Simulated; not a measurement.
## Sn16SeO31: single-point calculation (part 1 of 2)

- system: Sn16SeO31 (defect cell, 48 atoms in the cell)
- method: DFT PBE, scalar-relativistic, plane waves, PAW, spin-polarised

The structure derives from a Materials Project entry. Figures and captions count atoms from 1; the log counts them from 0 in places.

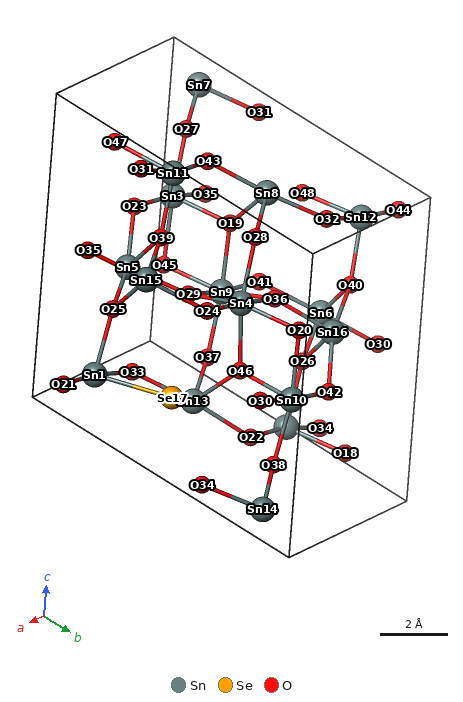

**Figure 1.** The structure (ball-and-stick view of the cell of the calculation, seen slightly off an axis; atoms are numbered from 1 in the order of the input). An atom can appear more than once, as a periodic image.

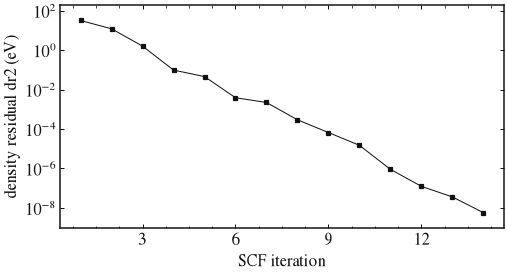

**Figure 2.** Convergence of the self-consistent field: density residual dr2 against the SCF iteration. The residual falls at every step.

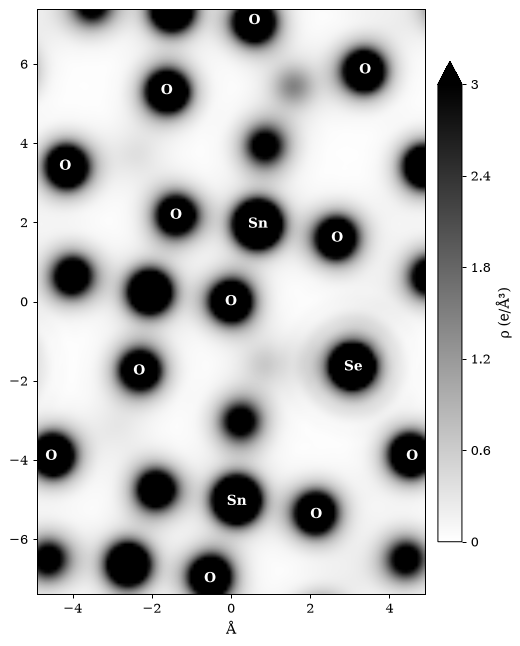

**Figure 3.** Valence charge density (pseudo) on the (101) plane of the calculation cell. The section cuts through Sn, Se and O sites. Sn–O (2.03 Å): the density is about 0.71 e/Å³ at the midpoint. Sn–O (2.07 Å): ρ is about 0.66 e/Å³ halfway. Sn–O (2.07 Å): the density is about 0.65 e/Å³ at the midpoint. Away from the nuclei the density in this plane falls to 0.02 e/Å³ at its lowest. The plotted fields are those of the smooth pseudo-waves, so they aren't physical inside the PAW spheres.

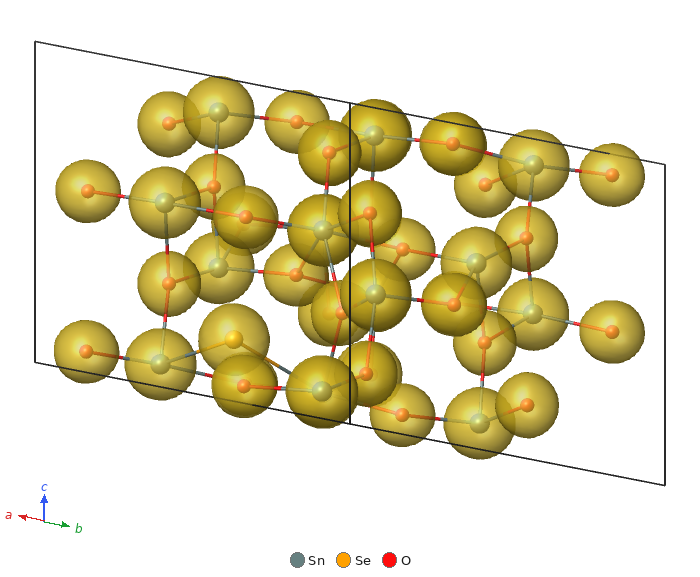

**Figure 4.** Isosurface of the valence pseudo-density at 1 e/Å³ (yellow), seen along [110]. Sticks mark near contacts. The outline is the calculation cell. At this value the density breaks into separate islands; it holds about 70 % of the electrons treated as valence (semicore included). It is pinched off along the Sn–O (1.96 Å), Sn–Se (2.40 Å), Sn–O (2.01 Å) and Sn–O (2.06 Å) contacts. On the grid the lowest density along these lines, outside the cores, is 0.82 e/Å³ (Sn–O, 1.96 Å), 0.65 e/Å³ (Sn–Se, 2.40 Å), 0.73 e/Å³ (Sn–O, 2.01 Å) and 0.68 e/Å³ (Sn–O, 2.06 Å).

These pictures come from the run below.

## Input file
```yaml
crystal:
  lattice:
    - [-4.735146, 5.750912, 5.247114]
    - [4.735146, -5.750912, 5.247114]
    - [4.735146, 5.750912, -5.247114]
  atoms:
    - { symbol: Sn, position: [0.6995968143, 0.0980528698, 0.0702742168], spin: 0.2 }
    - { symbol: Sn, position: [0.2059837046, 0.6176008903, 0.0804849026] }
    - { symbol: Sn, position: [0.2175331385, 0.1326267657, 0.5882844075] }
    - { symbol: Sn, position: [0.7107860432, 0.626155072, 0.5863294912] }
    - { symbol: Sn, position: [0.538146133, 0.1210036797, 0.4064899977] }
    - { symbol: Sn, position: [0.0774309926, 0.6584784547, 0.4540073789], spin: 0.2 }
    - { symbol: Sn, position: [0.0404950266, 0.1233061017, 0.9156484277] }
    - { symbol: Sn, position: [0.5398098757, 0.6174161404, 0.9133378151] }
    - { symbol: Sn, position: [0.2941570214, 0.3748254422, 0.4142597806] }
    - { symbol: Sn, position: [0.7978005258, 0.8793477399, 0.4188068057] }
    - { symbol: Sn, position: [0.7829333944, 0.3661813567, 0.8902218281], spin: 0.2 }
    - { symbol: Sn, position: [0.2853736418, 0.8686909871, 0.9179198228] }
    - { symbol: Sn, position: [0.4554502009, 0.3696243452, 0.0806878217] }
    - { symbol: Sn, position: [0.9616487844, 0.8729163787, 0.0843588967] }
    - { symbol: Sn, position: [0.9597097018, 0.3722298114, 0.5761855217] }
    - { symbol: Sn, position: [0.4723692935, 0.8740014931, 0.5777600994] }
    - { symbol: Se, position: [0.8038054689, 0.4352765046, 0.1921825449], spin: 0.2 }
    - { symbol: O, position: [0.3349169922, 0.8976463275, 0.1663504205] }
    - { symbol: O, position: [0.3397244024, 0.4054424906, 0.6641991797] }
    - { symbol: O, position: [0.8416590685, 0.9048814525, 0.6683307345] }
    - { symbol: O, position: [0.9108159041, 0.0734745476, 0.0645828054] }
    - { symbol: O, position: [0.4061539468, 0.5720758891, 0.0596462405] }
    - { symbol: O, position: [0.4124111601, 0.0747015423, 0.5585728754] }
    - { symbol: O, position: [0.9207215249, 0.5902735713, 0.5810014969] }
    - { symbol: O, position: [0.7362040111, 0.1616639382, 0.3266803336] }
    - { symbol: O, position: [0.2475108173, 0.675101029, 0.3351612466] }
    - { symbol: O, position: [0.2339861992, 0.1701695731, 0.8307482069] }
    - { symbol: O, position: [0.7367341332, 0.6708895311, 0.8325948206] }
    - { symbol: O, position: [0.5158683588, 0.3452089519, 0.4313062878] }
    - { symbol: O, position: [0.0247880835, 0.85740263, 0.446348712] }
    - { symbol: O, position: [0.0097289783, 0.3411082842, 0.9343383518] }
    - { symbol: O, position: [0.5060878922, 0.8327458004, 0.9350409338] }
    - { symbol: O, position: [0.4753061706, 0.1426981437, 0.0615508922] }
    - { symbol: O, position: [0.9869245317, 0.6501099258, 0.0529845413] }
    - { symbol: O, position: [0.9903953711, 0.1583479958, 0.5655149441] }
    - { symbol: O, position: [0.488382949, 0.6561830897, 0.5760051704] }
    - { symbol: O, position: [0.2607490384, 0.3272299405, 0.1665464909] }
    - { symbol: O, position: [0.7651188326, 0.8164694939, 0.1655299691] }
    - { symbol: O, position: [0.7612996803, 0.3294259571, 0.6553978848] }
    - { symbol: O, position: [0.2888361676, 0.8487383024, 0.6862141436] }
    - { symbol: O, position: [0.0987547676, 0.4296917198, 0.4401096801] }
    - { symbol: O, position: [0.5993368252, 0.9299275863, 0.4344496903] }
    - { symbol: O, position: [0.5689634051, 0.400577962, 0.9082932353] }
    - { symbol: O, position: [0.0889379936, 0.9213907199, 0.9348858628] }
    - { symbol: O, position: [0.1617913677, 0.0960266932, 0.3313468841] }
    - { symbol: O, position: [0.6333310504, 0.6091622063, 0.3411776057] }
    - { symbol: O, position: [0.6634350922, 0.0892988463, 0.8254611702] }
    - { symbol: O, position: [0.158978702, 0.5888768312, 0.8277570972] }
magnetization:
  spin_polarized: true
basis:
  ecutwfc: 420
  fft_grid_basis: typed
kpoints:
  mp_grid: { grid: [2, 2, 2] }
hamiltonian:
  xc: pbe
  pseudopotentials: { kind: paw }
scf:
  occupations: { method: gaussian, width: 0.05 }
output:
  forces: true
  stress: false
  eigenvalues: true
  bader: true
  write_density: true
  volumetric_format: npy
  populations: true
```

Run as:
```bash
dft run input.yaml --threads 4 --pin off --max-ram 10240MiB --backend cpu --events-out ev --progress --plain --runs-dir out
```

## What the program printed
```
Engine: dft, x86_64-unknown-linux-gnu
Pseudopotentials: kind: paw
Pseudopotential: Sn, paw, valence charge 14, recommended cutoff 420 eV (normal), Sn.paw
Pseudopotential: Se, paw, valence charge 16, recommended cutoff 420 eV (normal), Se.paw
Pseudopotential: O, paw, valence charge 6, recommended cutoff 420 eV (normal), O.paw
Functional definition: PBE
  parameter kappa = 0.804
  parameter beta = 0.06672455060314922
  exchange = pbe_x(kappa = kappa, mu = beta*pi^2/3)
  correlation = pbe_c(beta = beta)
Crystal: 48 atoms, lattice volume = 571.545 Å³
Basis set: ecut = 420 eV, 11169 PW (Γ), exchange–correlation on 128×128×128 points (8 copies of the dense FFT grid, shifted against one another)
Bands: 262, of which v1, the nominal top of the filled ones, is band 213 counted from 1 (212 counted from 0)
Symmetry: 1 space group operations
Space group: P1 (ITA 1), of the structure as read, at distance tolerance 8.3e-5 Å
Magnetic group: BNS 1.1 (UNI 1), of the structure as read, at distance tolerance 8.3e-5 Å
k-points: 8
Non-local potential: Sn, projectors of the file, l = 0: 2, l = 1: 2, l = 2: 2, l = 3: 2
Non-local potential: Se, projectors of the file, l = 0: 2, l = 1: 2, l = 2: 3, l = 3: 1
Non-local potential: O, projectors of the file, l = 0: 2, l = 1: 2, l = 2: 1
PAW form: soft (Blöchl's): semilocal exchange-correlation on the pseudo side does not see the compensation charge
PAW one-centre angular grid: Sn, 590 points (default); XC on 64 Gauss nodes
PAW one-centre angular grid: Se, 590 points (default); XC on 64 Gauss nodes
PAW one-centre angular grid: O, 110 points (default); XC on 64 Gauss nodes
Initial density: superposition of atomic densities (chi_scale 0.1, normalization cell, long waves kept (reshape's long-wave potential 0.29 eV rms))
Starting moments: Σ|m| = 0.8 μB on 4 of 48 sites
Initial wavefunctions: pseudopotential atomic-orbital guess
Functional: x = pbe(κ = 0.804, μ = 0.2195149727645171), c = pbe(β = 0.06672455060314922)
SCF iter   1: F=—  HF=-119449.437682 eV  |F-HF|=—  |Δ(HF+E_count)|=         —  Δρ=4.43e-2 (↑4.27e-2 ↓4.43e-2)  dr2=3.22e1  dr2_m=1.39e-1  M=0.000 μB ∫|m|=0.056 μB  β_m=0.30  ethr=3.10e-3  ⟨swp⟩=5.3  Hψ=17984  notcnv=0  defer=405
preconditioner: auto → Resta (q_TF=auto, 2.598 Å⁻¹)  ε∞=3.5  [insulator: Δε(μ)=1.496 eV  Ē_g=19.876 eV  σ=0.050 eV  W_gap=1.00  n_scr=170 (ndim 8)  ℏωp=31.7 eV  f_vac=0.000  D(μ)=0.00/eV (n_scr^D=0)  ε∞_Penn≈3.5]
spin=Collinear: Resta preconditioning applied to the charge; magnetization (m = ρ↑ − ρ↓) channel mixes plain (no charge-response kernel on spin).
SCF iter   2: F=—  HF=-119443.792218 eV  |F-HF|=—  |Δ(HF+E_count)|=    5.65e0  Δρ=2.87e-2 (↑2.74e-2 ↓2.87e-2)  dr2=1.22e1  dr2_m=6.84e-2  M=0.000 μB ∫|m|=0.044 μB  β_m=0.30  ethr=3.10e-3  ⟨swp⟩=2.5  Hψ=6116  notcnv=0  defer=672
SCF iter   3: F=—  HF=-119441.182601 eV  |F-HF|=—  |Δ(HF+E_count)|=    2.61e0  Δρ=1.26e-2 (↑1.20e-2 ↓1.26e-2)  dr2=1.61e0  dr2_m=3.37e-2  M=0.000 μB ∫|m|=0.035 μB  β_m=0.30  ethr=2.85e-3  ⟨swp⟩=2.7  Hψ=5204  notcnv=0  defer=672
SCF iter   4: F=—  HF=-119440.963966 eV  |F-HF|=—  |Δ(HF+E_count)|=   2.19e-1  Δρ=3.16e-3 (↑3.16e-3 ↓3.02e-3)  dr2=9.81e-2  dr2_m=1.67e-2  M=0.000 μB ∫|m|=0.025 μB  β_m=0.30  ethr=3.78e-4  ⟨swp⟩=3.2  Hψ=8367  notcnv=0  defer=666
SCF iter   5: F=—  HF=-119440.984181 eV  |F-HF|=—  |Δ(HF+E_count)|=   2.02e-2  Δρ=2.15e-3 (↑2.15e-3 ↓2.04e-3)  dr2=4.59e-2  dr2_m=8.25e-3  M=0.000 μB ∫|m|=0.020 μB  β_m=0.30  ethr=2.30e-5  ⟨swp⟩=2.0  Hψ=3563  notcnv=0  defer=666
SCF iter   6: F=—  HF=-119441.016319 eV  |F-HF|=—  |Δ(HF+E_count)|=   3.21e-2  Δρ=1.04e-3 (↑1.04e-3 ↓1.01e-3)  dr2=3.89e-3  dr2_m=4.08e-3  M=0.000 μB ∫|m|=0.015 μB  β_m=0.30  ethr=1.08e-5  ⟨swp⟩=2.0  Hψ=6620  notcnv=0  defer=666
Mixer restart at iter 6: flushing history
spin-set hold released at iteration 6 (site moments contracting): the magnetisation degrees of freedom join the quasi-Newton model from the next iteration; the mixer history was flushed
SCF iter   7: F=—  HF=-119441.017094 eV  |F-HF|=—  |Δ(HF+E_count)|=   7.75e-4  Δρ=7.50e-4 (↑7.50e-4 ↓7.10e-4)  dr2=2.23e-3  dr2_m=2.02e-3  M=0.000 μB ∫|m|=0.011 μB  β_m=0.65  ethr=9.14e-7  ⟨swp⟩=2.0  Hψ=6934  notcnv=0  defer=666
SCF iter   8: F=—  HF=-119441.019169 eV  |F-HF|=—  |Δ(HF+E_count)|=   2.07e-3  Δρ=1.20e-4 (↑1.11e-4 ↓1.20e-4)  dr2=2.94e-4  dr2_m=2.56e-6  M=0.000 μB ∫|m|=0.002 μB  β_m=0.62  ethr=5.23e-7  ⟨swp⟩=2.0  Hψ=5607  notcnv=0  defer=666
SCF iter   9: F=—  HF=-119441.019280 eV  |F-HF|=—  |Δ(HF+E_count)|=   1.12e-4  Δρ=5.33e-5 (↑5.33e-5 ↓5.01e-5)  dr2=6.67e-5  dr2_m=1.05e-6  M=0.000 μB ∫|m|=0.001 μB  β_m=0.74  ethr=6.89e-8  ⟨swp⟩=2.0  Hψ=6934  notcnv=0  defer=666
SCF iter  10: F=—  HF=-119441.019392 eV  |F-HF|=—  |Δ(HF+E_count)|=   1.12e-4  Δρ=2.62e-5 (↑2.43e-5 ↓2.62e-5)  dr2=1.49e-5  dr2_m=1.20e-7  M=0.000 μB ∫|m|=0.000 μB  β_m=0.73  ethr=1.57e-8  ⟨swp⟩=2.0  Hψ=7560  notcnv=0  defer=666
SCF iter  11: F=—  HF=-119441.019405 eV  |F-HF|=—  |Δ(HF+E_count)|=   1.27e-5  Δρ=5.74e-6 (↑5.74e-6 ↓5.42e-6)  dr2=9.03e-7  dr2_m=4.52e-9  M=0.000 μB ∫|m|=0.000 μB  β_m=0.70  ethr=3.49e-9  ⟨swp⟩=2.0  Hψ=6934  notcnv=0  defer=666
SCF iter  12: F=—  HF=-119441.019405 eV  |F-HF|=—  |Δ(HF+E_count)|=   6.63e-7  Δρ=2.67e-6 (↑2.38e-6 ↓2.67e-6)  dr2=1.24e-7  dr2_m=1.86e-9  M=0.000 μB ∫|m|=0.000 μB  β_m=0.72  ethr=2.12e-10  ⟨swp⟩=2.0  Hψ=6934  notcnv=0  defer=666
SCF iter  13: F=—  HF=-119441.019405 eV  |F-HF|=—  |Δ(HF+E_count)|=   5.82e-8  Δρ=1.43e-6 (↑1.43e-6 ↓1.33e-6)  dr2=3.61e-8  dr2_m=5.65e-10  M=0.000 μB ∫|m|=0.000 μB  β_m=0.72  ethr=2.35e-11  ⟨swp⟩=13.4  Hψ=21504  notcnv=0
SCF iter  14: F=-119441.019405 eV  HF=-119441.019405 eV  |F-HF|=2.44e-9  |Δ(HF+E_count)|=   1.59e-8  Δρ=5.85e-7 (↑5.85e-7 ↓4.83e-7)  dr2=5.71e-9  dr2_m=9.24e-11  M=0.000 μB ∫|m|=0.000 μB  ethr=8.47e-12  ⟨swp⟩=3.0  Hψ=8986  notcnv=0
SCF 1 converged in 14 iterations: F = -119441.019405 eV  dr2 = 5.71e-9
  greatest PAW one-centre occupation: 1.000 electrons in one spin orbital (limit 2), on the Se atom at site 16 (counted from 0), in its partial waves of l = 2
WARN: the starting moments were not kept: the SCF closed with an absolute magnetisation of 1.6e-5 μB, where they sum to 0.8 μB in size (4 sites). That is at most 0.1 of that sum. Measured as dr2_m measures the in/out step, that magnetisation stands 1.2e-11 eV from none, at or under the dr2_threshold of 1.0e-7 eV: it is no larger than a step whose dr2_m would equal this threshold. The system may hold no moment; this SCF shows only that its start led to no more than that. To try another start: raise the starting moments (crystal.atoms[].spin, magnetization.per_species, magnetization.initial_magnetization, or on a non-collinear deck that types none of these the spinor_matrix: blocks that start its atoms; where the total moment is fixed, keep their sum and leave initial_magnetization as it is; typed ones take the place of any that the run laid by itself, positive ones on a crystal's lanthanoids without a Hubbard term where scf.initial_density.shell_occupations: [] is typed) or, if the notice of its spin-set hold's release reads "site moments contracting" or "site moments show no strong build", lengthen the hold (scf.mixing.spin_hold: { on: { confirm: 4 } }). Each may lead to a state that holds a moment. A second SCF, from the converged charge density, with the starting moments and any scf.initial_density.shell_occupations laid on it anew, would have followed, and was not run: the deck does not ask for one (magnetization.retry_lost_moments is false, the default). To let it run, set magnetization.retry_lost_moments: true and run the deck again, where that key's refused combinations let it; where memory then withholds it, that run's warning says so.
SCF converged after 14 iterations
Magnetization: 0.0000 μB (213.0000 up, 213.0000 down)
Absolute magnetization: 0.0000 μB (∫|ρ↑−ρ↓|, with the PAW one-centre terms)
Spin contamination: 0.0000 ħ² per cell (⟨S²⟩ above its minimum at these occupations)
Per-site moments (μB) at R_I (Å): [(-5.308569469905037e-8, 0.8226145938686338), (-2.6606525065966667e-8, 0.8365585187268928), (-1.3200751376382483e-8, 0.8391714503372627), (-1.5505487209282735e-8, 0.8388457101160501), (-1.8097582512400396e-8, 0.83288331837625), (-5.263717356220762e-8, 0.8159054661451253), (-1.8608620085093995e-8, 0.8360247966407319), (-2.0742208819684578e-8, 0.8308701746055718), (-1.113374074200044e-8, 0.8359345744340084), (-1.4865556384325291e-8, 0.8361398083234025), (-4.749776244838848e-8, 0.8098248798787109), (-2.3238005655355292e-8, 0.8333537238784582), (-3.153392242003089e-8, 0.8525713972083826), (-1.8225188612685377e-8, 0.8316073336338092), (-3.162105921782901e-8, 0.8341822869370512), (-2.6729563441955165e-8, 0.82528090295677), (-8.923337646860344e-7, 0.9888923751587518), (-1.6192493330256586e-8, 0.83288331837625), (-6.403088702580259e-9, 0.8372927968314657), (-3.1166567591069875e-8, 0.8360247966407319), (5.091237472108336e-7, 0.8329225773955133), (8.692176981583774e-9, 0.8365585187268928), (1.4871601603826117e-8, 0.845411018697315), (4.6149463311635624e-7, 0.8466726149361964), (5.04104752939358e-7, 0.8466855895625388), (4.2182369173982165e-7, 0.8447587821659085), (-1.055492362430899e-9, 0.8409492421307874), (9.057779521488281e-9, 0.8388457101160501), (-1.1813122631474474e-8, 0.8392145006780198), (4.824724063833772e-7, 0.8426241948876447), (3.7443237866419866e-7, 0.8382474610793466), (4.2071994271415076e-7, 0.8226145938686338), (4.58003656651777e-7, 0.8357177830903484), (4.817444986324355e-7, 0.8316073336338092), (-5.1910149041878175e-9, 0.8341822869370512), (-1.484490489040155e-8, 0.8380522097853775), (-2.445849564172959e-9, 0.8359345744340084), (6.7498790122660665e-9, 0.8385487875020325), (4.712540129089452e-7, 0.8098248798787109), (4.006698704433071e-7, 0.8159054661451253), (3.8123764303804434e-7, 0.8390438636847605), (8.415151554127945e-9, 0.8361398083234025), (5.777060067146202e-7, 0.8505370232104805), (6.263247556242408e-9, 0.8333537238784582), (2.0800835616657256e-10, 0.8402429974453905), (1.1874316247247308e-7, 0.8543096022772064), (8.509478315451123e-7, 0.82528090295677), (-2.165532722120197e-8, 0.8432980829077962)]
Free energy (F): -119441.019405 eV
Harris-Foulkes:  -119441.019405 eV  (|F-HF|=2.44e-9)
Internal energy: -119441.019405 eV  (E = F + TS)
E sigma→0 (E₀):  -119441.019405 eV
Fermi energy:    10.905496 eV
--- Per-component energies (eV) ---
  E_band       = -1060.476041
  E_kinetic    = 8625.658311
  E_local      = -23733.382381  (includes V_loc(G=0)·N_el)
  E_nonlocal   = 430.845553
  E_hartree    = 12500.874739
  E_xc         = -8476.001666
  E_vxc        = -4523.776598  (∫ρ·V_xc dr)
  E_paw        = -73183.597559  (= ΣΔE_a)
  E_vpaw       = -6861.649192  (= ΣTr[D̂ρ^β])
  E_aug_tail   = 0.075687  (compensation charges beyond the density's cutoff)
  E_ewald      = -35605.492089
  E_smearing   = -0.000000  (= −TS)
  E_closure    = 0.000000  (closes the sum)
  Σ components = -119441.019405   (vs F -119441.019405, Δ=0.00e0)
```

Timing: the run behind this (48 atoms in its input) took 92 s on 4 threads of AMD EPYC 9R45 (Zen 5), with a peak memory of 4 GiB. The host was shared with other jobs. The program was a development build.
